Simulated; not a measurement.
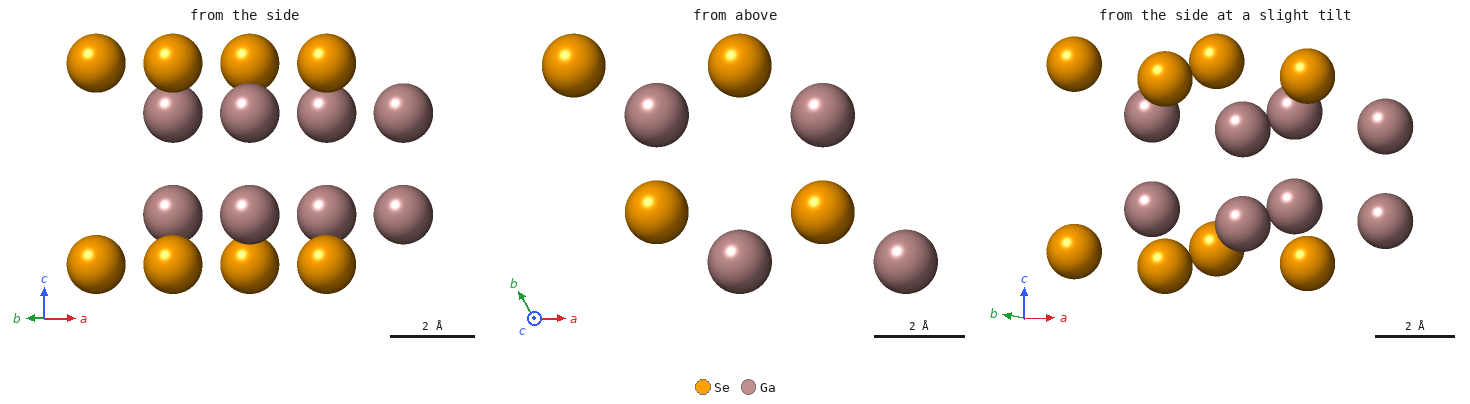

A spheres-only picture of a periodic slab, seen from the side, from above and from the side at a slight tilt. The surface normal points up in side views; the vacuum is left out. 2×2 cells are drawn in the plane, with atoms at the edges repeated.

The cell holds 2 Ga, 2 Se.

**With which atoms do the two faces end?**

The top face ends in Se, the bottom face in Se. The two faces are alike.

**Read the thickness off the scale bar.**

About 4.8 Å from the lowest to the highest atom.

**State the number of planes and their content from above.**

Four planes: Se / Ga / Ga / Se.

Starting structure: a structure based on an entry of the Materials Project, from which a slab or single sheet was cut. The cell was then strained or its atoms displaced on purpose. The atoms were relaxed in a fixed cell with DFT PBE+D3(BJ), scalar-relativistic, plane waves, PAW.

Cost: the PBE+D3(BJ) relaxation behind this (4 atoms in its input) needed 5.3 min on 2 threads of Intel Xeon at 2.5 GHz (Skylake/Cascade Lake), with a peak memory of 0.94 GiB. The host was shared, and the program was a development build.
